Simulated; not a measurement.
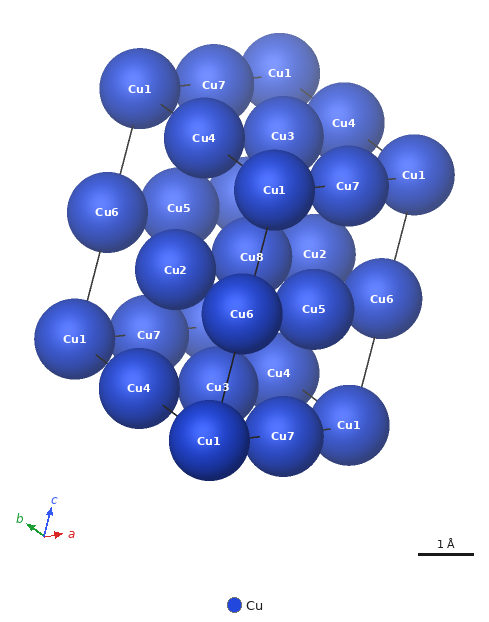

**Figure 1.** The input geometry of run 1 (spheres-only view of the cell of the calculation, set on other vectors, seen at an oblique angle; atoms are numbered from 1 in the order of the input). An atom can appear more than once, as a periodic image.

# What a change does: single-point calculation on Cu

System: Cu (P1, 8 atoms in the cell).
Method of run 1: DFT PBE, scalar-relativistic, plane waves, PAW, no spin polarisation.

The structure derives from an entry of the Crystallography Open Database. Text and figures count atoms from 1; the logs count them from 0 in places.

### The input, run 1
```yaml
crystal:
  lattice:
    - [-3.6808792855, 3.4747757944, -0.0142254745]
    - [-3.7079621043, -0.0413082933, 3.7983231146]
    - [-0.1718917265, 3.2886585934, 3.5851230948]
  atoms:
    - { symbol: Cu, position: [-0.0008648674, 0.0036370576, 0.010371314] }
    - { symbol: Cu, position: [0.5186330566, -0.0090183029, 0.000506849] }
    - { symbol: Cu, position: [0.0093058404, 0.4785299556, 0.00021452] }
    - { symbol: Cu, position: [-0.0053776804, 0.0213016125, 0.5017826239] }
    - { symbol: Cu, position: [0.4967716117, 0.510277913, -0.0149699677] }
    - { symbol: Cu, position: [0.4902024659, 0.0134592727, 0.5026706923] }
    - { symbol: Cu, position: [0.0032318752, 0.4982245449, 0.4856458951] }
    - { symbol: Cu, position: [0.4880976981, 0.4835879466, 0.5137780733] }
basis:
  ecutwfc: 420
kpoints:
  mp_grid: { grid: [12, 12, 12] }
hamiltonian:
  xc: pbe
scf:
  occupations: { method: gaussian, width: 0.15 }
output:
  forces: true
  stress: true
  eigenvalues: true
```

Launched with:
```bash
dft run input.yaml --threads 2 --pin off --max-ram 5120MiB --backend cpu --events-out ev --progress --plain --runs-dir out
```

Hardware: 2 threads of AMD EPYC (Zen 5), 64 GiB of memory available, shared host.

### Output, shortened to warnings, some set-up lines, iterations and results (run 1)
```
Basis set: ecut = 420 eV, 1769 PW (Γ), exchange–correlation on 72×72×72 points (8 copies of the dense FFT grid, shifted against one another)
Symmetry: 1 space group operations
k-points: 868 of 1728 (time reversal used)
Initial density: superposition of atomic densities (neutral atoms: chi_scale 0, normalization atom), corrected by the library's trained network
[...]
SCF iter   1: F=—  HF=-53000.820124 eV  |F-HF|=—  |Δ(HF+E_count)|=         —  Δρ=1.24e-3  dr2=6.03e-4  ethr=1.77e-3  ⟨swp⟩=5.0  Hψ=261881  notcnv=0  defer=2604
SCF iter   2: F=—  HF=-53000.820861 eV  |F-HF|=—  |Δ(HF+E_count)|=   7.37e-4  Δρ=6.30e-4  dr2=1.53e-4  ethr=3.97e-7  ⟨swp⟩=2.6  Hψ=173100  notcnv=0  defer=2582
SCF iter   3: F=—  HF=-53000.820997 eV  |F-HF|=—  |Δ(HF+E_count)|=   1.36e-4  Δρ=1.96e-4  dr2=2.72e-5  ethr=1.01e-7  ⟨swp⟩=2.6  Hψ=109609  notcnv=0  defer=2582
SCF iter   4: F=—  HF=-53000.821001 eV  |F-HF|=—  |Δ(HF+E_count)|=   4.43e-6  Δρ=6.33e-5  dr2=2.58e-6  ethr=1.79e-8  ⟨swp⟩=2.0  Hψ=108098  notcnv=0  defer=2582
SCF iter   5: F=—  HF=-53000.821001 eV  |F-HF|=—  |Δ(HF+E_count)|=   9.95e-9  Δρ=3.00e-5  dr2=5.68e-7  ethr=1.70e-9  ⟨swp⟩=2.0  Hψ=109051  notcnv=0  defer=2582
SCF iter   6: F=-53000.821001 eV  HF=-53000.821001 eV  |F-HF|=5.29e-8  |Δ(HF+E_count)|=   8.89e-8  Δρ=7.81e-6  dr2=5.09e-8  ethr=6.58e-11  ⟨swp⟩=7.5  Hψ=396399  notcnv=0
SCF 1 converged in 6 iterations: F = -53000.821001 eV  dr2 = 5.09e-8
SCF converged after 6 iterations
Free energy (F): -53000.821001 eV
Harris-Foulkes:  -53000.821001 eV  (|F-HF|=5.29e-8)
Internal energy: -53000.793428 eV  (E = F + TS)
E sigma→0 (E₀):  -53000.807215 eV
Entropy (-TS):   -0.027573 eV (-3.447 meV/atom)
Fermi energy:    17.722553 eV
--- Per-component energies (eV) ---
  E_band       = -2754.810256
  E_kinetic    = 2405.444202
  E_local      = -31902.263501  (includes V_loc(G=0)·N_el)
  E_nonlocal   = 3115.137435
  E_hartree    = 14081.275664
  E_xc         = -720.152755
  E_vxc        = -929.623390  (∫ρ·V_xc dr)
  E_paw        = -13298.497983  (= ΣΔE_a)
  E_vpaw       = -3606.055725  (= ΣTr[D̂ρ^β])
  E_aug_tail   = 0.002249  (compensation charges beyond the density's cutoff)
  E_ewald      = -26681.738738
  E_smearing   = -0.027573  (= −TS)
  E_closure    = -0.000000  (closes the sum)
  Σ components = -53000.821001   (vs F -53000.821001, Δ=0.00e0)
--- Forces (eV/Å), atoms counted from 1 ---
  atom   1  Cu    -0.05916426    -0.01436191    -0.13029903
  atom   2  Cu     0.59476237     0.29039237     0.15690653
  atom   3  Cu    -0.42212955    -0.75416986     0.35364362
  atom   4  Cu     0.67236279     0.63408507    -0.59925502
  atom   5  Cu    -0.01231420     0.32905903     0.09675301
  atom   6  Cu    -0.07828920     0.11213746    -0.39260782
  atom   7  Cu     0.12935044    -0.10451390     0.58429982
  atom   8  Cu    -0.82457699    -0.49262904    -0.06943789
  max |Σ_I F_I| component: 3.21e-6 eV/Å
--- Stress (GPa, compression-positive) ---
       11.348171       4.575218       2.777970
        4.575217      12.584447       6.082441
        2.777970       6.082442       9.264875
  P = ⅓ Tr σ = 11.0658 GPa (110.658 kbar)
```

For run 2 the input was changed thus:
```diff
-    - [-3.6808792855, 3.4747757944, -0.0142254745]
-    - [-3.7079621043, -0.0413082933, 3.7983231146]
-    - [-0.1718917265, 3.2886585934, 3.5851230948]
+    - [-3.6361546915, 3.5737311757, 0.0144061161]
+    - [-3.6268008996, 0.023759908, 3.5799467451]
+    - [0.0258996022, 3.614036894, 3.6296062553]
-    - { symbol: Cu, position: [-0.0008648674, 0.0036370576, 0.010371314] }
-    - { symbol: Cu, position: [0.5186330566, -0.0090183029, 0.000506849] }
-    - { symbol: Cu, position: [0.0093058404, 0.4785299556, 0.00021452] }
-    - { symbol: Cu, position: [-0.0053776804, 0.0213016125, 0.5017826239] }
-    - { symbol: Cu, position: [0.4967716117, 0.510277913, -0.0149699677] }
-    - { symbol: Cu, position: [0.4902024659, 0.0134592727, 0.5026706923] }
-    - { symbol: Cu, position: [0.0032318752, 0.4982245449, 0.4856458951] }
-    - { symbol: Cu, position: [0.4880976981, 0.4835879466, 0.5137780733] }
+    - { symbol: Cu, position: [-0.0455423827, -0.0082609848, 0.030823395] }
+    - { symbol: Cu, position: [0.4800512974, 0.0390450664, -0.0087599307] }
+    - { symbol: Cu, position: [-0.0233019803, 0.4483061014, 0.0854619397] }
+    - { symbol: Cu, position: [-0.0181188648, 0.0105672116, 0.4870580647] }
+    - { symbol: Cu, position: [0.493408004, 0.5130324346, -0.0348796802] }
+    - { symbol: Cu, position: [0.4952270818, -0.002776965, 0.5702005302] }
+    - { symbol: Cu, position: [0.1018964015, 0.5132223899, 0.4001770738] }
+    - { symbol: Cu, position: [0.5163804431, 0.4868647459, 0.4699186076] }
```

How does run 2 compare with run 1?

With the same functional and potentials, run 2 lies 286.6 meV per atom higher. The pressure goes from 11.07 to 18.93 GPa. The largest force goes from 1.101 to 4.798 eV/Å. The volume per atom goes from 11.33 to 11.74 Å³. The SCF takes 11 iterations against 6. The plane waves at Γ go from 1769 to 1843. On the same kind of shared host run 2 took about 1.6 times as long.

### Output, shortened to warnings, some set-up lines, iterations and results (run 2)
```
Basis set: ecut = 420 eV, 1843 PW (Γ), exchange–correlation on 72×72×72 points (8 copies of the dense FFT grid, shifted against one another)
Symmetry: 1 space group operations
k-points: 868 of 1728 (time reversal used)
Initial density: superposition of atomic densities (neutral atoms: chi_scale 0, normalization atom), corrected by the library's trained network
[...]
SCF iter   1: F=—  HF=-52998.527524 eV  |F-HF|=—  |Δ(HF+E_count)|=         —  Δρ=2.11e-3  dr2=2.46e-3  ethr=1.77e-3  ⟨swp⟩=5.0  Hψ=254222  notcnv=0  defer=3252
SCF iter   2: F=—  HF=-52998.528651 eV  |F-HF|=—  |Δ(HF+E_count)|=   1.13e-3  Δρ=1.67e-3  dr2=1.20e-3  ethr=1.62e-6  ⟨swp⟩=2.0  Hψ=158034  notcnv=0  defer=3257
SCF iter   3: F=—  HF=-52998.528540 eV  |F-HF|=—  |Δ(HF+E_count)|=   1.11e-4  Δρ=1.01e-3  dr2=6.75e-4  ethr=7.90e-7  ⟨swp⟩=2.0  Hψ=108800  notcnv=0  defer=3257
SCF iter   4: F=—  HF=-52998.528579 eV  |F-HF|=—  |Δ(HF+E_count)|=   3.95e-5  Δρ=4.33e-4  dr2=1.29e-4  ethr=4.44e-7  ⟨swp⟩=1.3  Hψ=83375  notcnv=0  defer=3257
SCF iter   5: F=—  HF=-52998.528588 eV  |F-HF|=—  |Δ(HF+E_count)|=   9.22e-6  Δρ=1.98e-4  dr2=3.23e-5  ethr=8.51e-8  ⟨swp⟩=2.0  Hψ=109433  notcnv=0  defer=3257
SCF iter   6: F=—  HF=-52998.528597 eV  |F-HF|=—  |Δ(HF+E_count)|=   9.09e-6  Δρ=1.23e-4  dr2=1.05e-5  ethr=2.13e-8  ⟨swp⟩=2.0  Hψ=109712  notcnv=0  defer=3257
SCF iter   7: F=—  HF=-52998.528597 eV  |F-HF|=—  |Δ(HF+E_count)|=   5.28e-8  Δρ=1.30e-4  dr2=1.13e-5  ethr=6.90e-9  ⟨swp⟩=2.0  Hψ=113838  notcnv=0  defer=3257
SCF iter   8: F=—  HF=-52998.528595 eV  |F-HF|=—  |Δ(HF+E_count)|=   2.47e-6  Δρ=2.44e-5  dr2=5.41e-7  ethr=6.90e-9  ⟨swp⟩=2.0  Hψ=106887  notcnv=0  defer=3257
SCF iter   9: F=—  HF=-52998.528595 eV  |F-HF|=—  |Δ(HF+E_count)|=   2.08e-7  Δρ=2.71e-5  dr2=5.47e-7  ethr=3.56e-10  ⟨swp⟩=2.0  Hψ=110400  notcnv=0  defer=3257
SCF iter  10: F=—  HF=-52998.528595 eV  |F-HF|=—  |Δ(HF+E_count)|=   5.79e-8  Δρ=3.57e-5  dr2=7.69e-7  ethr=3.56e-10  ⟨swp⟩=2.0  Hψ=133918  notcnv=0  defer=3257
SCF iter  11: F=-52998.528595 eV  HF=-52998.528595 eV  |F-HF|=2.42e-8  |Δ(HF+E_count)|=   1.44e-7  Δρ=8.04e-6  dr2=3.95e-8  ethr=6.58e-11  ⟨swp⟩=7.2  Hψ=394742  notcnv=0
SCF 1 converged in 11 iterations: F = -52998.528595 eV  dr2 = 3.95e-8
SCF converged after 11 iterations
Free energy (F): -52998.528595 eV
Harris-Foulkes:  -52998.528595 eV  (|F-HF|=2.42e-8)
Internal energy: -52998.504288 eV  (E = F + TS)
E sigma→0 (E₀):  -52998.516442 eV
Entropy (-TS):   -0.024307 eV (-3.038 meV/atom)
Fermi energy:    16.952222 eV
--- Per-component energies (eV) ---
  E_band       = -2872.131450
  E_kinetic    = 2408.791888
  E_local      = -33368.674645  (includes V_loc(G=0)·N_el)
  E_nonlocal   = 3123.297584
  E_hartree    = 14754.821144
  E_xc         = -719.898169
  E_vxc        = -929.267482  (∫ρ·V_xc dr)
  E_paw        = -13303.996229  (= ΣΔE_a)
  E_vpaw       = -3615.926232  (= ΣTr[D̂ρ^β])
  E_aug_tail   = 0.002286  (compensation charges beyond the density's cutoff)
  E_ewald      = -25892.848148
  E_smearing   = -0.024307  (= −TS)
  E_closure    = -0.000000  (closes the sum)
  Σ components = -52998.528595   (vs F -52998.528595, Δ=0.00e0)
--- Forces (eV/Å), atoms counted from 1 ---
  atom   1  Cu    -1.18529147    -0.98800343    -0.27187617
  atom   2  Cu     0.88127625     1.45247877     0.07580750
  atom   3  Cu    -2.65057589    -3.56922337    -1.80432369
  atom   4  Cu     0.94014545     3.08350712    -0.08374724
  atom   5  Cu    -1.44237676     0.53777743    -1.45953962
  atom   6  Cu     0.65681473    -1.87232569    -2.03672216
  atom   7  Cu     3.31628084     1.07044999     2.98740121
  atom   8  Cu    -0.51627644     0.28535267     2.59303844
  max |Σ_I F_I| component: 3.83e-5 eV/Å
--- Stress (GPa, compression-positive) ---
       19.824082       1.926558       1.817181
        1.926558      20.513732       0.078642
        1.817181       0.078642      16.453290
  P = ⅓ Tr σ = 18.9304 GPa (189.304 kbar)
```

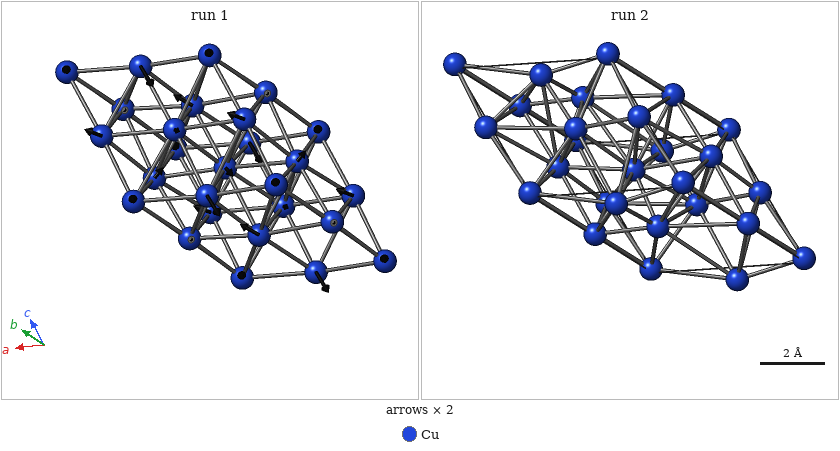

**Figure 2.** The two input geometries at one scale (ball-and-stick view of the cell of the calculation, set on other vectors, seen at an oblique angle). The black arrows on the first give the shifts of the atoms relative to the cell, with their mean removed, magnified 2 times. The largest move relative to the cell is that of a Cu atom, 0.49 Å. (The mean shift of all atoms is removed.) The drawn cell changes as follows: a 4.862 → 5.122 Å (+5.3 %), b 4.868 → 5.122 Å (+5.2 %), c 5.030 → 5.146 Å (+2.3 %), α 61.5° → 59.5°, β 63.2° → 58.7°, γ 66.1° → 59.7°; the volume changes by +3.6 %. Among the contacts that change: Cu–Cu 2.464 → 3.113 Å, Cu–Cu 2.426 → 2.989 Å, Cu–Cu 2.468 → 3.029 Å, Cu–Cu 2.533 → 3.024 Å.

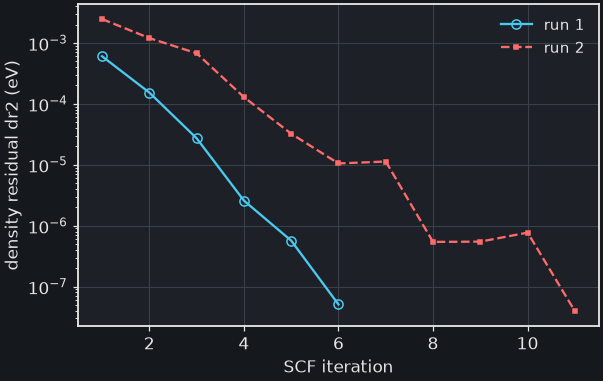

**Figure 3.** Convergence of the two runs: density residual dr2 against the SCF iteration. Run 1 takes 6 iterations in all, and run 2 takes 11.

### The two runs side by side

| quantity | run 1 | run 2 |
| --- | --- | --- |
| outcome | converged | converged |
| free energy per atom (eV) | −6625.1026 | −6624.8161 |
| energy per atom, smearing taken to zero (eV) | −6625.1009 | −6624.8146 |
| gap on the mesh (eV) | 0.00 | 0.00 |
| pressure (GPa) | 11.07 | 18.93 |
| volume per atom (Å³) | 11.33 | 11.74 |
| largest force (eV/Å) | 1.101 | 4.798 |
| SCF iterations | 6 | 11 |
| irreducible k-points | 868 | 868 |
| plane waves at Γ | 1769 | 1843 |
| wall time (shared host) | 1.8 min | 2.9 min |

For run 1: The cell is under a pressure of 11.1 GPa at this level, so it is not at its volume of zero pressure. For run 2: The cell is under a pressure of 18.9 GPa at this level, so it is not at its volume of zero pressure.
